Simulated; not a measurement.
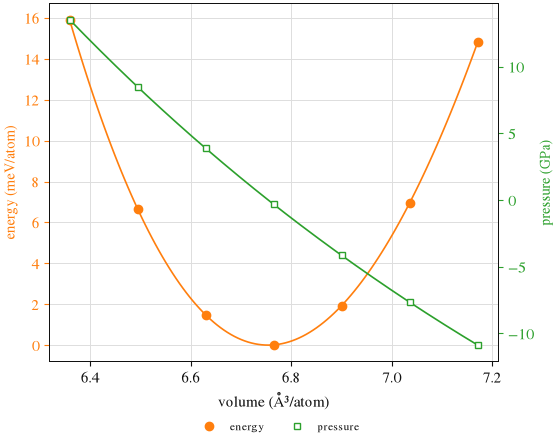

Plotted: energy and pressure against volume for Be₂C, space group Fm-3m (No. 225).

Cell as given: a = 3.062 Å, b = 3.062 Å, c = 3.062 Å, α = 60.00°, β = 60.00°, γ = 60.00°; 3 atoms.

Method: all-electron LAPW DFT, no spin polarisation; energies at scaled volumes of the given cell, shape and fractions fixed, counted from the fit's minimum, third-order Birch-Murnaghan fit. Level: PBE.

- k mesh: 11×11×11
- occupations: Fermi–Dirac
- smearing width: 0.05 eV
- potentials: all electron LAPW, scalar relativistic
- program settings: basis error eV/atom 0.001

**What equilibrium volume and bulk modulus follow from the curve?**

A third-order Birch–Murnaghan fit gives V0 = 6.75 Å³/atom, B0 = 202 GPa and B′ = 3.5.

**Read off the course of the pressure.**

It falls from 13.52 GPa at volume 6.3593 Å³/atom to −10.87 GPa at 7.1711 Å³/atom, and changes sign near 6.75 Å³/atom.

Timing: a run of the PBE equation of state behind this (3 atoms in its input) took 18 s of wall time on 2 threads of Arm Neoverse V1. The host was shared, and the program was a development build.
